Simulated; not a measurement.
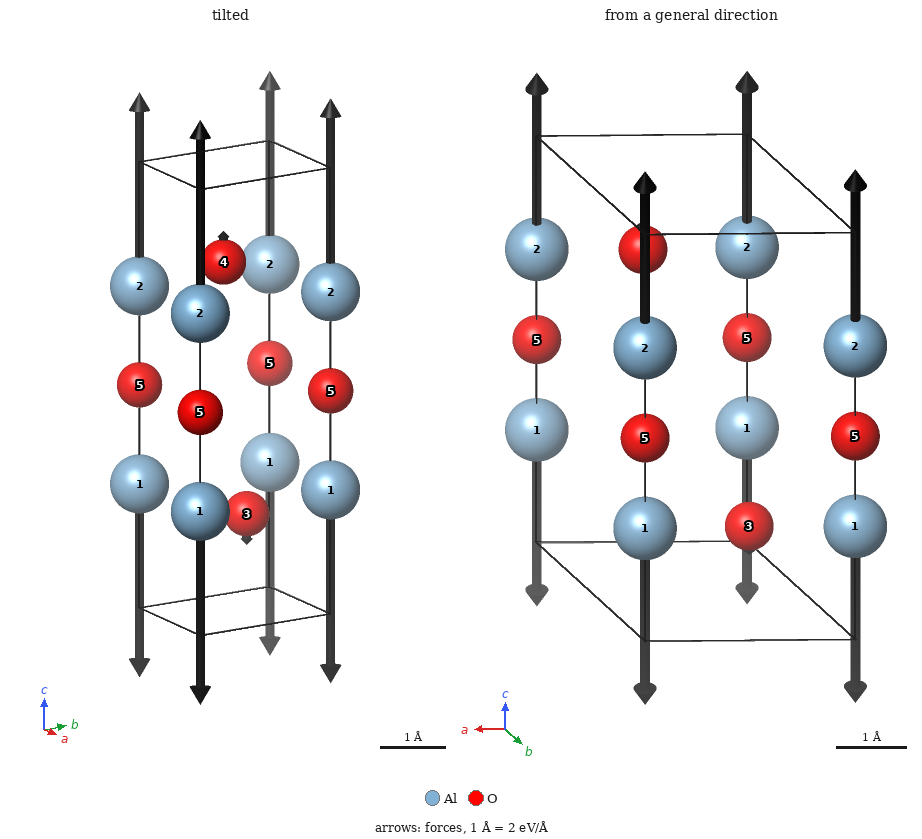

Drawn in the spheres-only manner and seen slightly off an axis and from a general direction. Atoms at the boundary of the simulation cell (the box) are drawn once for each face, edge or corner they touch. The arrows are the computed forces on the atoms.

System: Al$_{2}$O$_{3}$. Run with DFT r2SCAN, scalar-relativistic, plane waves, PAW and these settings: a 500 eV plane-wave basis, a 12×12×4 mesh of k-points, Gaussian smearing of 0.05 eV, no spin polarisation.

Q: Are the atoms in equilibrium?

A: No. The atoms still feel forces of up to about 5.2 eV/Å, far above a usual threshold of 0.01 to 0.03 eV/Å.

Q: On which atom is the force largest?

A: Al1 and Al2, about 5.2 eV/Å.

The cell started as a structure listed in the Materials Project. The cell was then strained or its atoms displaced on purpose. It went into a calculation with the program.

Run time: the r2SCAN single point behind this (5 atoms in its input) took 10 s on one thread of Intel Xeon at 2.7 GHz, with a peak memory of 0.5 GiB. The host was shared, and the program was a development build.
